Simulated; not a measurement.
```
CELL_PARAMETERS angstrom
-4.25119 -5.21127 -5.21492
4.25119 -5.21127 5.21492
-6.00525 5.21127 5.22969
ATOMIC_POSITIONS crystal
Zr 0.66121 0.91760 0.53451
Zr 0.65357 0.41603 0.03036
Zr 0.16195 0.91580 0.03387
Zr 0.16034 0.41657 0.53558
Zr 0.86906 0.87408 0.28605
Zr 0.86749 0.37487 0.78465
Zr 0.36639 0.87329 0.78445
Zr 0.36711 0.37390 0.28497
Zr 0.13805 0.13140 0.71891
Zr 0.13199 0.62620 0.21624
Zr 0.63290 0.12541 0.21501
Zr 0.63383 0.62731 0.71657
Zr 0.33973 0.08276 0.46742
Zr 0.34112 0.57556 0.96516
Zr 0.84053 0.08404 0.96618
Zr 0.83974 0.58291 0.46487
N 0.38288 0.33899 0.88100
O 0.38446 0.83957 0.38425
O 0.88423 0.33871 0.38259
O 0.88451 0.83993 0.88441
O 0.28961 0.99167 0.62788
O 0.29633 0.50319 0.13896
O 0.79732 0.00104 0.13521
O 0.79296 0.49970 0.63241
O 0.09585 0.88131 0.23400
O 0.08708 0.38221 0.72819
O 0.59640 0.88243 0.73444
O 0.59527 0.38049 0.23542
O 0.89139 0.85734 0.51278
O 0.89804 0.36077 0.01584
O 0.39833 0.86203 0.01666
O 0.39725 0.36113 0.51656
O 0.10254 0.13823 0.48246
O 0.10282 0.63836 0.98447
O 0.60390 0.13730 0.98419
O 0.60155 0.63892 0.48422
O 0.90470 0.11996 0.76643
O 0.90809 0.62168 0.26928
O 0.40510 0.11866 0.26641
O 0.40540 0.62176 0.76462
O 0.70619 0.00213 0.36740
O 0.71026 0.50507 0.86804
O 0.20140 0.99370 0.86310
O 0.20433 0.49908 0.36650
O 0.61868 0.66494 0.11973
O 0.61554 0.16150 0.61701
O 0.11508 0.65950 0.61547
O 0.11748 0.16097 0.11525
```

These are results of an electronic-structure code, DFT PBEsol, scalar-relativistic, plane waves, PAW, not measurements.

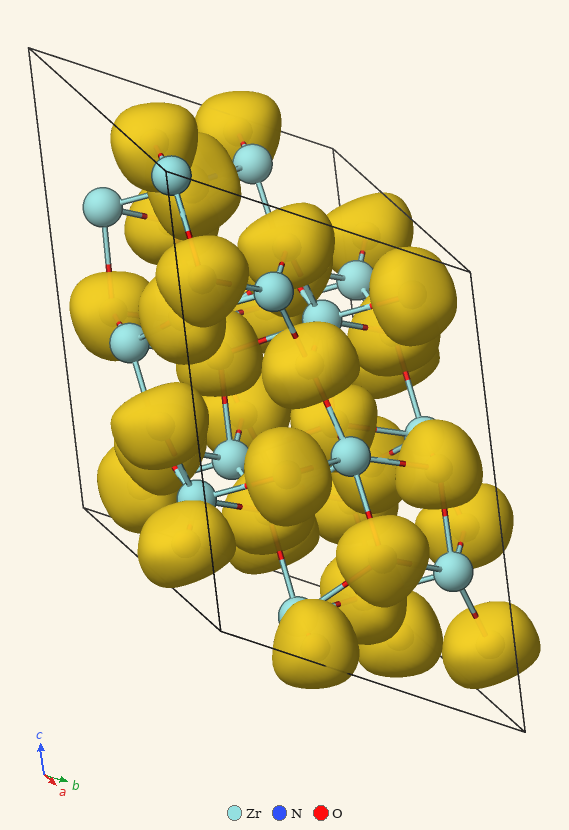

Zr16NO31 (cell charge −1, with a compensating background) (cell with a defect). Isosurface of the ELF at 0.6 (yellow), seen slightly off an axis. Only the valence region is drawn (cores and ρ < 0.01 e/Å³ removed). Sticks mark near contacts.

Where are the electrons localised?

At this value the surface marks out one region wrapped around N (its valence shell) and 31 regions wrapped around O (the valence shell of each), counted in one cell of 48 atoms. Any copies at cell faces, edges or corners count once. Profiles from the grid: Zr–N (2.00 Å): the ELF peaks at about 0.80 in the valence shell of N, 0.6 Å from its nucleus, and drops to about 0.35 between the two atoms. Zr–O (2.04 Å): the ELF peaks at about 0.80 in the valence shell of O, 0.6 Å from its nucleus, and drops to about 0.25 between the two atoms: no localised pair shows between them.

Does the calculation make it a metal, or give it a gap?

It is gapped, with a Kohn–Sham gap of 3.0 eV at the computed k-points, an upper bound to the gap of this method.

Timing: a run of the PBEsol relaxation behind this (48 atoms in its input) needed 2.6 min on 4 threads of Arm Neoverse V2, with a peak memory of 2.7 GiB. Launch command: `dft run input.yaml --threads 4 --pin off --max-ram 10240MiB --backend cpu --events-out ev --progress --plain --runs-dir out`. The host was shared, and the program was a development build.
